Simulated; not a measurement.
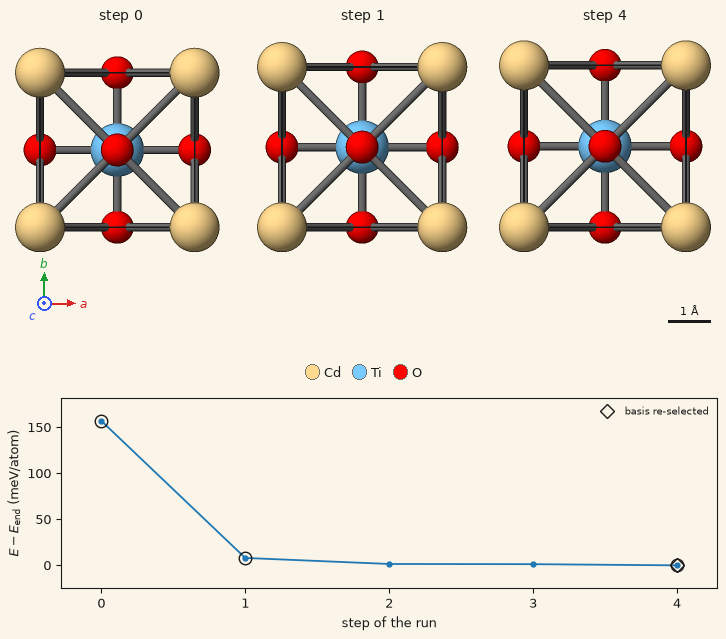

Frames of a relaxation of crystalline TiCdO₃ (a generated structure, set up in Pm-3m) (coarse preliminary run), marked on the history of the run. The picture is a ball-and-stick view of the cell of the calculation, seen along the c axis.

Case: Sr → Cd on all its sites, cell and atoms relaxed.

Theory: DFT r2SCAN+U, scalar-relativistic, plane waves, PAW.

Input
```yaml
crystal:
  lattice:
    - [3.6801261079, 0.0, 0.0]
    - [0.0, 3.6801261079, 0.0]
    - [0.0, 0.0, 3.6801261079]
  atoms:
    - { symbol: Cd, position: [0.0, 0.0, 0.0] }
    - { symbol: Ti, position: [0.5, 0.5, 0.5] }
    - { symbol: O, position: [0.5, 0.0, 0.5] }
    - { symbol: O, position: [0.5, 0.5, 0.0] }
    - { symbol: O, position: [0.0, 0.5, 0.5] }
basis:
  ecutwfc: 500
kpoints:
  mp_grid: { grid: [6, 6, 6] }
hamiltonian:
  xc: r2scan
  hubbard: { sites: [{ species: Ti, l: d, u_eff: 4.0 }] }
scf:
  occupations: { method: gaussian, width: 0.1 }
output:
  forces: true
  stress: true
  eigenvalues: true
relax:
  adjacent_minimum: "off"
  f_tol: 0.05
  max_steps: 60
  cell: { stress_tol: 0.5 }
```

Command:
```bash
dft run input.yaml --threads 1 --pin off --max-ram 2560MiB --backend cpu --events-out ev --progress --plain --runs-dir out
```

> What happens along the run?

The atoms keep their places relative to the cell (all moves are under 0.005 Å). The volume changes by +15.0 %, with a = b = c 3.680 → 3.856 Å (+4.8 %). Near-neighbour distances that change, for instance: Cd1–O3 2.602 → 2.727 Å, Ti2–O3 1.840 → 1.928 Å. The space group stays Pm-3m (No. 221). The energy falls by 157 meV per atom in 3 accepted moves (4 points after the start). All forces vanish by symmetry, so only the cell relaxes. The pressure goes from 37.98 to 0.02 GPa. At 1 point the geometry stayed and the basis and grid were re-selected for the new cell (energy shift of 1.3 meV per atom at most each time). The run took 68 s on 1 thread of Intel(R) Xeon(R) Processor @ 2.50GHz (Skylake/Cascade Lake), with other jobs on the host, peak memory 0.55 GiB. From step 0 to 1: volume +11.5 %, energy −149 meV per atom. From step 1 to 4: volume +3.1 %, energy −8.1 meV per atom.

| step | E − E(0), meV/atom | pressure, GPa | volume, Å³/atom | note |
| --- | --- | --- | --- | --- |
| 0 | 0.00 | 37.98 | 9.968 |  |
| 1 | -148.93 | 6.66 | 11.117 |  |
| 2 | -155.48 | 1.26 | 11.395 |  |
| 3 | -155.70 | -0.01 | 11.467 |  |
| 4 | -156.98 | 0.02 | 11.467 | same geometry, new basis |
